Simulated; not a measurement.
Structure data:

```
CELL_PARAMETERS angstrom
4.31000 0.00000 0.00000
-2.15500 3.73257 0.00000
0.00000 0.00000 7.05000
ATOMIC_POSITIONS crystal
Sr 0.33333 0.66667 0.25000
Sr 0.66667 0.33333 0.75000
```

Question: What does this file describe?

Answer: The element is strontium. It belongs to space group P6_3/mmc (No. 194) and has a primitive hexagonal lattice. In terms of structure types, this is hexagonal close-packed (Mg type). The cell holds two atoms. Around each Sr lie twelve Sr in an anticuboctahedral arrangement at 4.31 Å. The bonds build a three-dimensional framework.

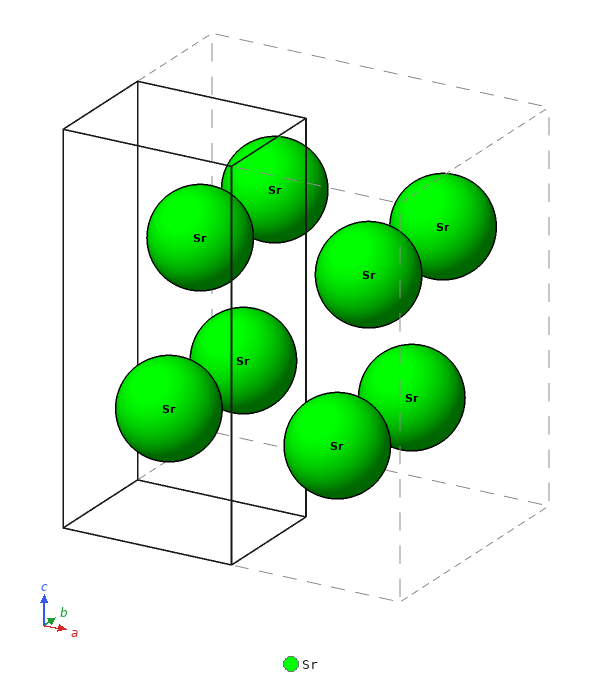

Drawn in the spheres-only manner and seen slightly off an axis. A block of 2×2×1 cells is shown, with one conventional unit cell in solid outline.

The model was built from a structure as deposited in the Crystallography Open Database. Earlier steps of the study may have refined or changed the cell and positions. It was the input of a calculation with the program.

The run behind this (2 atoms in its input) needed 9.8 s (wall time) on one thread of Arm Neoverse V2, with a peak memory of 0.25 GiB. The host was shared with other jobs. The program was a development build.
